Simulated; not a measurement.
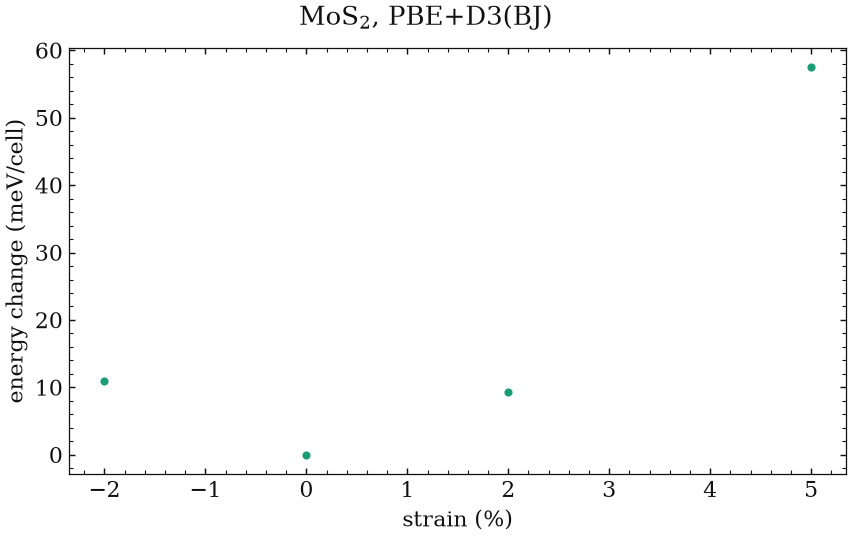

Computed with an electronic-structure code: a free-standing sheet under strain in its plane, atoms relaxed at each strain, energy counts from the given unstrained cell, the sheet is isolated along c, plane waves with PAW datasets, Γ-centred k mesh. Level: PBE with D3(BJ), no spin polarisation.

| setting | value |
| --- | --- |
| wave cutoff | 420 eV |
| k mesh | 18×18×1 |
| occupations | Gaussian |
| smearing width | 0.1 eV |
| boundary | isolated |
| strain kind | along y |

Structure:
```xyz
3
Lattice="3.1357 0.0000 0.0000 -1.5678 2.7156 0.0000 0.0000 0.0000 32.4116" Properties=species:S:1:pos:R:3 pbc="T T T"
S     0.0000    0.0000   14.5975
Mo    1.5679    0.9052   16.2058
S     0.0000    1.8104   17.8141
```

**Figure.** Energy change against strain for MoS₂ (a slab or sheet, periodic in two directions).

The energy rises on both sides of the starting structure, which is therefore the lowest of these points. The energy change is 10.91 meV/cell at strain −2 % and 57.51 meV/cell at 5 %; the lowest computed point is at strain 0 % (0.00 meV/cell).

Wall times with 3 atoms in the input: PBE+D3(BJ) cell relaxation, 29 s on 2 threads of Arm Neoverse V1; PBE+D3(BJ) relaxation (3 runs), 55 to 64 s each on 2 threads of Intel Xeon Platinum 8259CL (Skylake/Cascade Lake). Each time covers all that its run computed. The hosts were shared, and the program was a development build.
